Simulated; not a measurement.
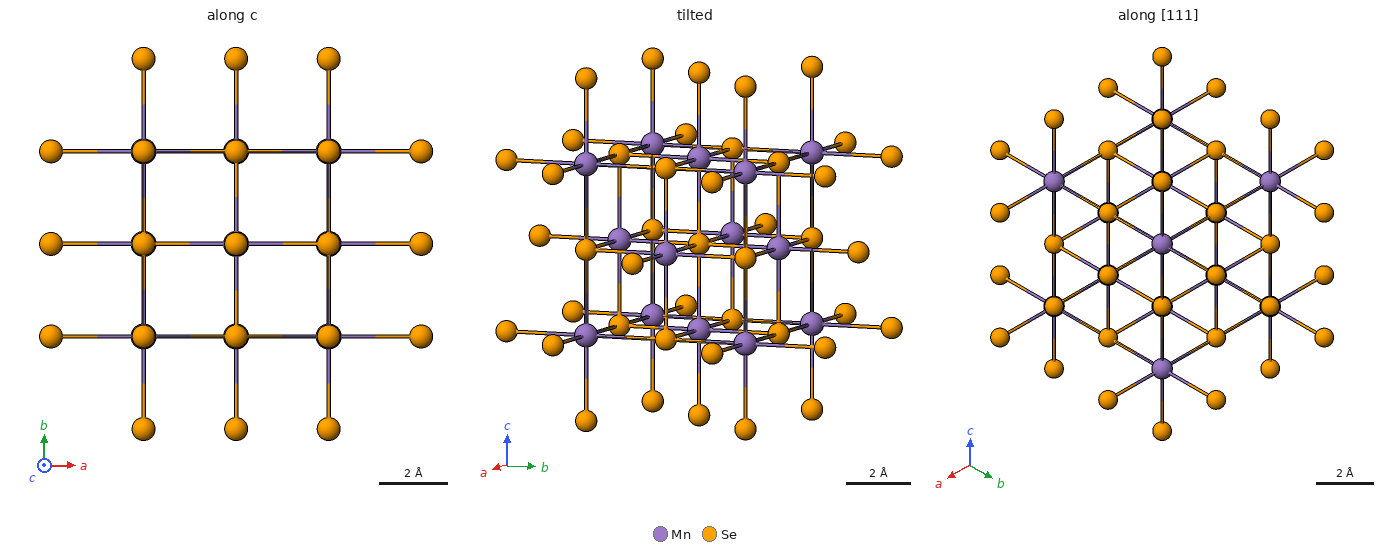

Crystal structure, ball-and-stick style, seen along the c axis, slightly off an axis and along [111]. The wireframe shows the conventional unit cell. Some atoms of the next cells are drawn as well. Cell: a = 5.448 Å, b = 5.448 Å, c = 5.448 Å, α = 90.00°, β = 90.00°, γ = 90.00°.

What is this?

The stoichiometry is MnSe. The lattice is face-centred cubic and the space group Fm-3m (No. 225). Among the common structure types it is rock salt (NaCl type). With Z = 4, the cell contains 4 Mn, 4 Se. The neighbours of Mn are six Se in an octahedral arrangement at about 2.7 Å. The Se atoms are each bonded to six Mn in an octahedral arrangement at about 2.7 Å. The bonds build a three-dimensional framework.

The structure comes from a structure as deposited in the Crystallography Open Database. Earlier steps of the study may have refined or changed the cell and positions. An electronic-structure calculation with the program was run on it.

The HSE06 single point behind this (2 atoms in its input) took 84 s of wall time on one thread of Arm Neoverse V1, with a peak memory of 1.3 GiB. The host was shared with other jobs. The program was a development build.
